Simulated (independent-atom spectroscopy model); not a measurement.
# Zn13Fe: what X-rays and electrons would show

Aim: from the formula and density of Zn13Fe, work out its thin-foil X-ray spectrum, its photoelectron survey, its X-ray refractive index and its fluorescence spectrum.

The numbers are computed with independent-atom spectroscopy model (version 2): independent atoms, textbook formulas over atomic cross sections; no chemical shifts or fine structure; level and line energies, yields and scattering factors come from tables.

**1. What is given**

| Property | Result |
| --- | --- |
| formula | Zn13Fe |
| density | 7.328 g/cm³ (from a measured cell) |
| molar mass | 905.78 g/mol |
| atoms per volume | 68.2 per nm³ |

```
element  atoms (%)  mass (%)
     Zn       92.9      93.8
     Fe        7.1       6.2
```

**2. Thin-foil X-ray spectrum**

Model: thin-foil X-ray emission: photons = atoms x relativistic binary-encounter-Bethe cross section (averaged denominator) with Coster-Kronig feeding x tabulated yield and branching; no absorption or detector response; main K, L (from Ca) and M (from Gd) lines over 0.5 percent, close pairs merged.

Input values:

```json
{
  "elements": ["Zn", "Fe"],
  "counts": [13, 1],
  "density": 7.328,
  "beam_energy": 200.0,
  "range_end": 20
}
```

Units: density in g/cm³, beam_energy in keV, range_end in keV.

Result record (digits trimmed):

```text
status: converged
line_element: ["Fe", "Fe", "Fe", "Zn", "Zn", "Zn", "Zn", "Zn", "Fe", "Fe", "Zn", "Zn"]
line_name: ["Ll", "La1+2", "Lb1", "Ll", "Ln", "La1+2", "Lb1", "Lb3+4", "Ka1+2", "Kb1+3", "Ka1+2", "Kb1+3"]
line_energy [keV]: [0.6152, 0.7045, 0.7175, 0.8838, 0.9069, 1.0116, 1.0347, 1.107, 6.3995, 7.058, 8.6311, 9.572]
line_intensity [% of strongest]: [0.62196, 5.8461, 1.6692, 5.643, 2.0044, 100.0, 38.939, 5.2162, 7.9586, 1.0693, 93.631, 12.819]
```

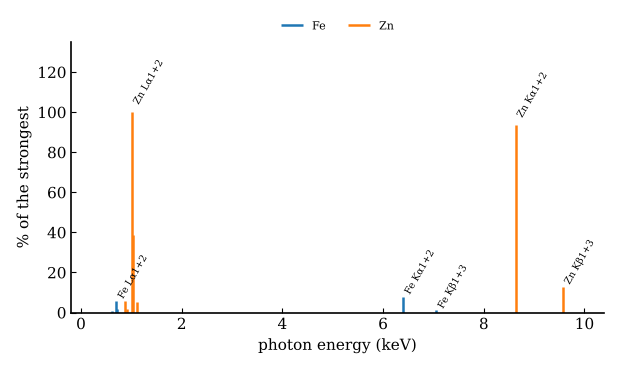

Stick spectrum (EDX); heights are relative areas.

**3. XPS survey**

Model: photoelectron survey: area = atoms x Dirac-Hartree-Slater cross section x dipole angular factor (unpolarised) x TPP-2M path with the stated gap; tabulated elemental binding energies, no chemical shifts, flat transmission; full shells over 14 eV, above 150 eV kinetic energy and 1 percent.

Input values:

```json
{
  "elements": ["Zn", "Fe"],
  "counts": [13, 1],
  "density": 7.328,
  "photon_energy": 1253.6,
  "source_analyser_angle": 90,
  "valence_electrons": 164,
  "tpp_gap_parameter": 0.0
}
```

Units: density in g/cm³, photon_energy in eV, source_analyser_angle in degrees, tpp_gap_parameter in eV.

Result record (digits trimmed):

```text
status: converged
peak_element: ["Fe", "Zn", "Zn", "Zn", "Fe", "Fe", "Fe", "Zn", "Zn"]
peak_orbital: ["3p", "3p3/2", "3p1/2", "3s", "2p3/2", "2p1/2", "2s", "2p3/2", "2p1/2"]
peak_binding [eV]: [52.7, 88.6, 91.4, 139.8, 706.8, 719.9, 844.6, 1021.8, 1044.9]
peak_area [% of strongest]: [2.1214, 29.991, 15.451, 16.022, 7.7496, 3.9216, 2.5777, 100.0, 48.204]
```

With kinetic energies (work function left out):

```
    peak  binding (eV)  kinetic (eV)  area (%)
   Fe 3p          52.7        1200.9      2.12
Zn 3p3/2          88.6        1165.0      30.0
Zn 3p1/2          91.4        1162.2      15.5
   Zn 3s         139.8        1113.8      16.0
Fe 2p3/2         706.8         546.8      7.75
Fe 2p1/2         719.9         533.7      3.92
   Fe 2s         844.6         409.0      2.58
Zn 2p3/2        1021.8         231.8       100
Zn 2p1/2        1044.9         208.7      48.2
```

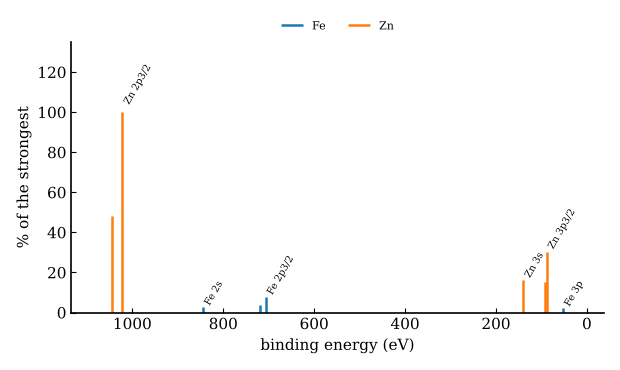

Stick spectrum (XPS); heights are relative areas.

**4. X-ray refractive index**

Model: refractive index n = 1 - delta + i beta from Henke atomic scattering factors, independent atoms (rough under about 100 eV); 1/e length of the intensity, critical angle sqrt(2 delta) where beta is under 0.3 delta.

Input values:

```json
{
  "elements": ["Zn", "Fe"],
  "counts": [13, 1],
  "density": 7.328,
  "photon_energy": [658.0, 1486.7, 5130.0, 6403.8, 6930.3, 8010.0, 12200.0, 17479.3, 22162.9]
}
```

Units: density in g/cm³, photon_energy in eV.

Result record (digits trimmed):

```text
status: converged
delta: [0.0021461, 0.00057758, 5.2081e-05, 3.2935e-05, 2.7871e-05, 2.0668e-05, 9.2829e-06, 4.6221e-06, 2.8776e-06]
beta: [0.00042616, 0.00023929, 2.6922e-06, 1.1737e-06, 8.7159e-07, 6.5214e-07, 8.2881e-07, 2.1816e-07, 8.839e-08]
attenuation_length [um]: [0.35185, 0.27733, 7.1439, 13.126, 16.334, 18.888, 9.7575, 25.874, 50.365]
critical_angle [deg]: [3.7537, "-", 0.58476, 0.46501, 0.42777, 0.36837, 0.24688, 0.1742, 0.13745]
electron_density [1/A^3]: 2.0268
```

The same by photon energy:

```
energy (eV)   λ (nm)         δ         β    β/δ  1/e length (μm)
     658.00    1.884   0.00215  4.26e-04   0.20            0.352
     1486.7   0.8340  5.78e-04  2.39e-04   0.41            0.277
     5130.0   0.2417  5.21e-05  2.69e-06  0.052             7.14
     6403.8   0.1936  3.29e-05  1.17e-06  0.036             13.1
     6930.3   0.1789  2.79e-05  8.72e-07  0.031             16.3
     8010.0   0.1548  2.07e-05  6.52e-07  0.032             18.9
      12200   0.1016  9.28e-06  8.29e-07  0.089             9.76
      17479  0.07093  4.62e-06  2.18e-07  0.047             25.9
      22163  0.05594  2.88e-06  8.84e-08  0.031             50.4
```

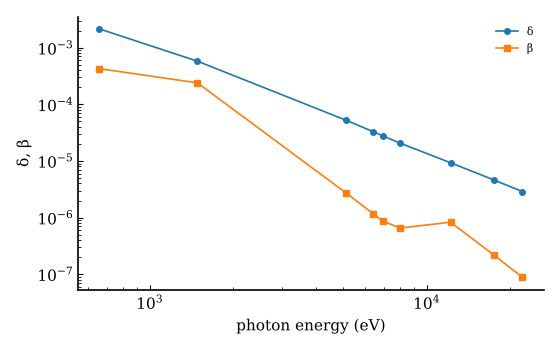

δ and β at the energies asked; the lines only join the points, and edges between them don't show.

**5. X-ray fluorescence of a thick sample**

Model: primary fluorescence of a thick sample under monochromatic X-rays (Sherman equation, cascade cross sections of xraylib); no secondary enhancement or detector response; lines over 1 keV and 0.3 percent, close pairs merged; depth is the 1/e depth of the way in and out.

Input values:

```json
{
  "elements": ["Zn", "Fe"],
  "counts": [13, 1],
  "density": 7.328,
  "photon_energy": 40.0,
  "incidence_angle": 45,
  "take_off_angle": 45
}
```

Units: density in g/cm³, photon_energy in keV, incidence_angle in degrees, take_off_angle in degrees.

Result record (digits trimmed):

```text
status: converged
line_element: ["Fe", "Fe", "Zn", "Zn"]
line_name: ["Ka1+2", "Kb1+3", "Ka1+2", "Kb1+3"]
line_energy [keV]: [6.3995, 7.058, 8.6311, 9.572]
line_intensity [% of strongest]: [1.8825, 0.32597, 100.0, 17.659]
line_depth [um]: [8.6832, 11.191, 14.719, 18.986]
```

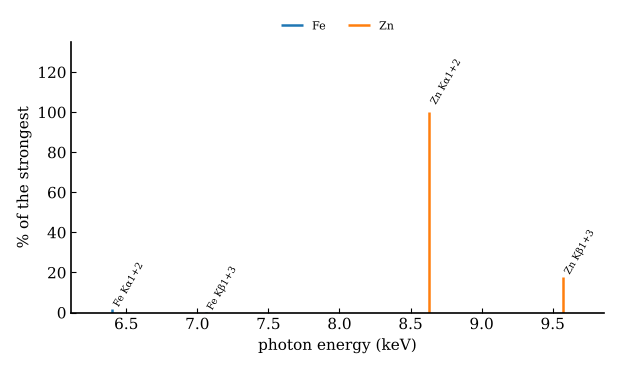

Stick spectrum (XRF); heights are relative areas.

**6. Results**

| quantity | value |
| --- | --- |
| strongest thin-foil line | Zn Lα1+2, 1.012 keV |
| strongest photoelectron peak | Zn 2p3/2, 1022 eV |
| δ, β at 22163 eV | 2.88e-06, 8.84e-08 |
| 1/e length at 22163 eV | 50.4 μm |
| critical angle there | 0.137° |
| strongest fluorescence line | Zn Kα1+2, 8.631 keV |
| depth of that line | 14.7 μm |

**Reading.** In the thin-foil spectrum the strongest is Zn Lα1+2 at 1.012 keV; Zn gives 94 % of the summed signal with 93 % of the atoms. Zn Kα1+2 follows closely at 94 %. In the survey the strongest is Zn 2p3/2 at 1022 eV; Zn gives 93 % of the summed signal with 93 % of the atoms. β rises between 8010 and 12200 eV, so an absorption edge lies between them. In the fluorescence the strongest is Zn Kα1+2 at 8.631 keV; Zn gives 98 % of the summed signal with 93 % of the atoms. Independent atoms give no chemical shifts, near-edge structure or detector effects.
